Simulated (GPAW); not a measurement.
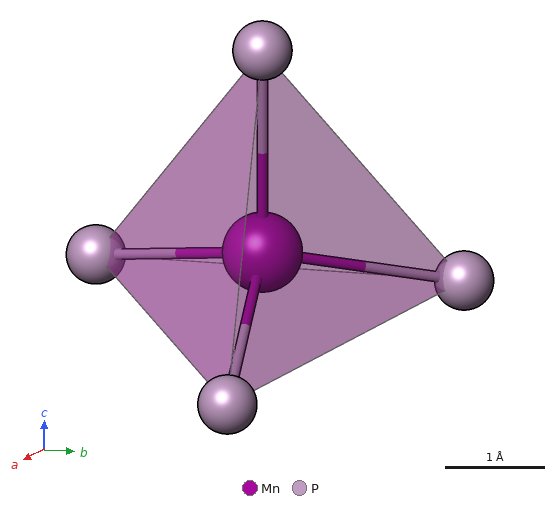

Coordination of Mn in CaMn2P2 (P-3m1). Shape measures S are computed against regular polyhedra or, for capped shapes, the nearer of the equal-edge and equal-bond forms. Origin: a cell listed in the Materials Project, as set up for an electronic-structure calculation.

Q: Name the coordination polyhedron and say how regular it is.

A: MnP4: an essentially ideal tetrahedron (coordination number 4, S = 0.06; next best see-saw, S = 9.3).

Q: How long are the bonds?

A: 1 × Mn–P 2.27 Å and 3 × Mn–P 2.30 Å. The next neighbour, not counted, lies at 2.70 Å.

The PBE single point behind this (5 atoms in its input) took 4.2 min of wall time on one thread of Arm Neoverse V1. The host was shared, so the time is rough.
